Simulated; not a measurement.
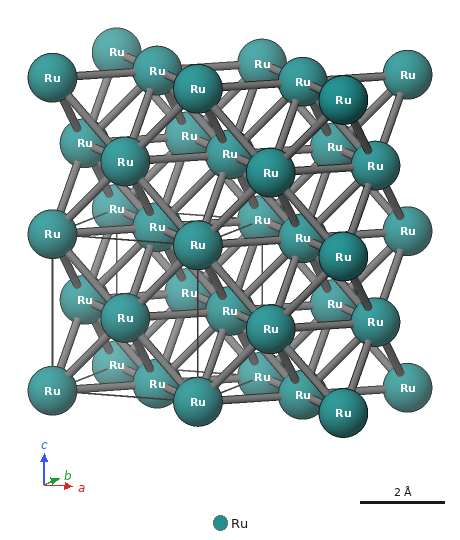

The starting point is a symmetric starting cell of Ru. Style: ball-and-stick. Shown: the conventional cell (4 times the calculation's cell), repeated 2 × 1 × 2 with one cell outlined, slightly off an axis. Lengths and directions refer to the drawn axes.

Theory: DFT r2SCAN, scalar-relativistic, plane waves, PAW. (plane-wave cutoff 500 eV; k-point mesh 18 × 18 × 18; occupations gaussian; smearing width 0.1 eV; no spin polarisation)

The variant: All lengths are scaled by −0.9 % (volume −2.7 %), the atoms keeping their fractional coordinates. No relaxation follows. The starting cell wasn't computed here and needn't be at equilibrium, so the pressure needn't be due to the change alone.

The input:
```yaml
crystal:
  lattice:
    - [0.0, 1.8974586, 1.8974586]
    - [1.8974586, 0.0, 1.8974586]
    - [1.8974586, 1.8974586, 0.0]
  atoms:
    - { symbol: Ru, position: [0.0, 0.0, 0.0] }
basis:
  ecutwfc: 500
kpoints:
  mp_grid: { grid: [18, 18, 18] }
hamiltonian:
  xc: r2scan
scf:
  occupations: { method: gaussian, width: 0.1 }
output:
  forces: true
  stress: true
  eigenvalues: true
  populations: true
```

Command:
```bash
dft run input.yaml --threads 1 --pin off --max-ram 1331MiB --backend cpu --events-out ev --progress --plain --runs-dir out
```

> What does the calculation give for the changed structure?

The pressure is −2.7 GPa (not all of it need come from the change, since the unchanged cell can be under pressure at this level too). All forces vanish by symmetry. Near-neighbour distances before and after: Ru–Ru 2.708 → 2.683 Å. The space group stays Fm-3m (No. 225).

Cost: the r2SCAN single point behind this needed 9.1 s of wall time on one thread (processor not recorded). The program was a development build.
